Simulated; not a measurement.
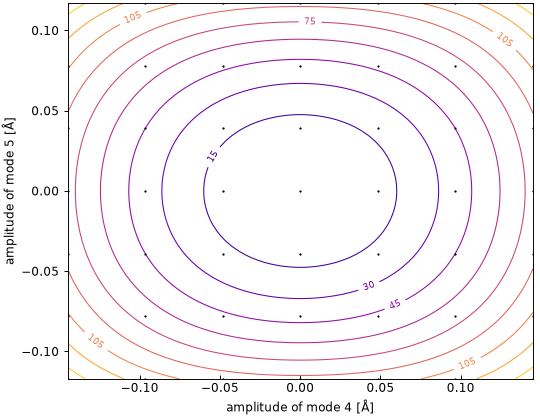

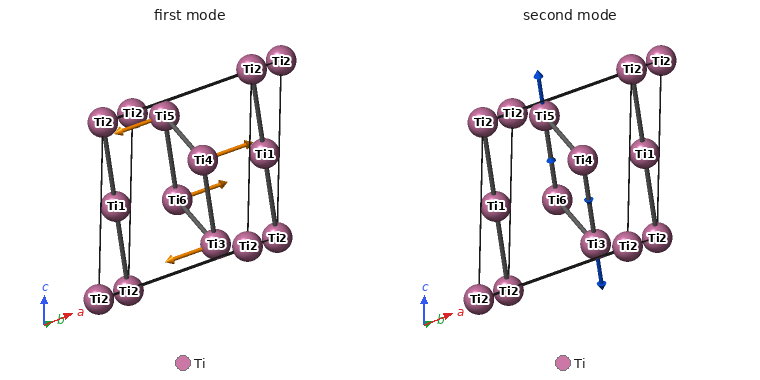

Energy landscape of Ti (P6/mmm, No. 191; 6 atoms in the cell). 
- The energy is mapped over two normal modes frozen in (zone-centre modes of the 6-atom cell of this scan, which folds in the wave vector (0, 1/2, 1/2) of the primitive cell).
- The first coordinate is: amplitude of mode 4 (110 cm⁻¹), largest displacement; the second: amplitude of mode 5 (136 cm⁻¹), largest displacement.
- Nothing is relaxed (the cell and all other modes fixed).
- The scan uses a 7 × 7 grid; 16 points were computed and 33 follow by symmetry.
- Points are written as (first, second).
- Energies: meV per cell, counted from the lowest grid point.
- Computed with DFT LDA, scalar-relativistic, plane waves, PAW. Settings: cutoff 520 eV, k-mesh 10×10×10, gaussian smearing 0.15 eV, no spin polarisation.

In the figure: contour lines labelled in meV, dots at the grid points. Between grid points the surface is interpolated. The second picture is the structure at the lowest point

What does the map say about the system?

Answer. The lowest grid point is at (0.000 Å, 0.000 Å). No other kind of well shows on this grid. The highest grid point, (−0.145 Å, −0.117 Å), lies 143 meV above the lowest.

The values on the grid:

```csv
"second ↓, first →",−0.145,−0.097,−0.048,0.000,0.048,0.097,0.145
0.117,143,113,98,93,98,113,143
0.078,107,70,48,41,48,70,107
0.039,86,45,19,10,19,45,86
0.000,80,37,10,0,10,37,80
−0.039,86,45,19,10,19,45,86
−0.078,107,70,48,41,48,70,107
−0.117,143,113,98,93,98,113,143
```

The input of one point:

```yaml
crystal:
  lattice:
    - [-4.4510581761, 0.0, 0.0]
    - [-2.225529088, 3.8547294542, 2.7704392764]
    - [-2.225529088, 3.8547294542, -2.7704392764]
  atoms:
    - { symbol: Ti, position: [0.0, 0.5, 0.5] }
    - { symbol: Ti, position: [0.0, 0.0, 0.0] }
    - { symbol: Ti, position: [0.6666666667, 0.5833333333, 0.0833333333] }
    - { symbol: Ti, position: [0.6666666667, 0.0833333333, 0.5833333333] }
    - { symbol: Ti, position: [0.3333333333, 0.4166666667, 0.9166666667] }
    - { symbol: Ti, position: [0.3333333333, 0.9166666667, 0.4166666667] }
basis:
  ecutwfc: 520.0
kpoints:
  mp_grid: { grid: [10, 10, 10] }
hamiltonian:
  xc: lda
  pseudopotentials: { kind: paw, paw: { folder: soft_1 } }
scf:
  occupations: { method: gaussian, width: 0.15 }
output:
  forces: true
  stress: true
  eigenvalues: true
  write_density: true
  write_potential: true
  elf: true
  volumetric_format: npy
```

Each point was launched as `dft run input.yaml --threads 4 --pin off --max-ram 8192MiB --backend cpu --events-out ev --progress --plain --runs-dir out`. The whole map (16 points run) took 13 min on 4 threads of Arm Neoverse N1, on a shared host.
